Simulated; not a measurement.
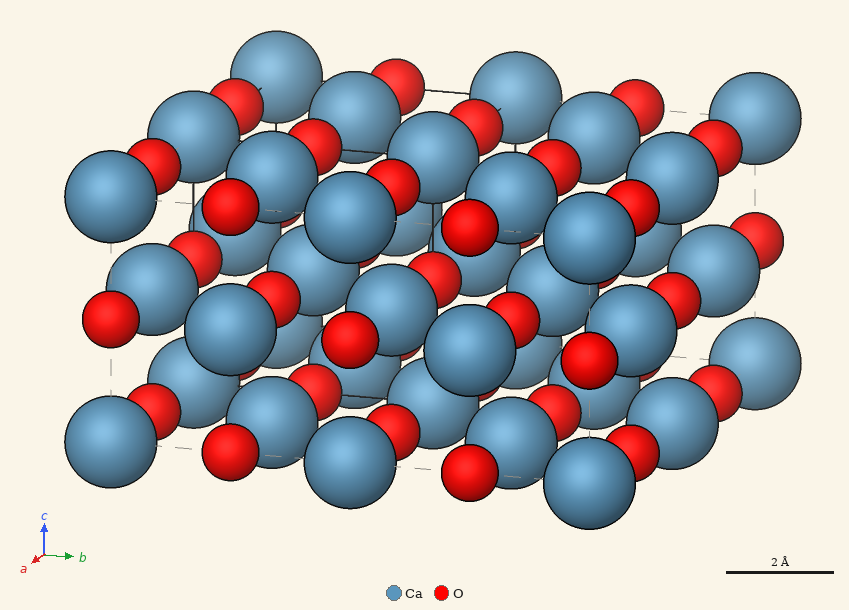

An orthographic spheres-only view of the structure, slightly off an axis. One conventional unit cell is drawn solid; the view covers 2×2×1 cells.

What can be read from this drawing?

- Formula: CaO.
- The lattice is face-centred cubic and the space group Fm-3m (No. 225).
- Type of structure: rock salt (NaCl type).
- Atoms per cell: 8 (4 Ca, 4 O).
- The Ca atoms are each bonded to six O in an octahedral arrangement at about 2.4 Å. The neighbours of O are six Ca in an octahedral arrangement at about 2.4 Å.

Source of the structure: a measured structure from the Crystallography Open Database, scaled to 103.9 % of the listed volume. The structure drawn was relaxed with DFT, PAW plane waves, PBEsol.

The run behind this (2 atoms in its input) needed 12 s of wall time on 2 threads (processor not recorded). The program was a development build.
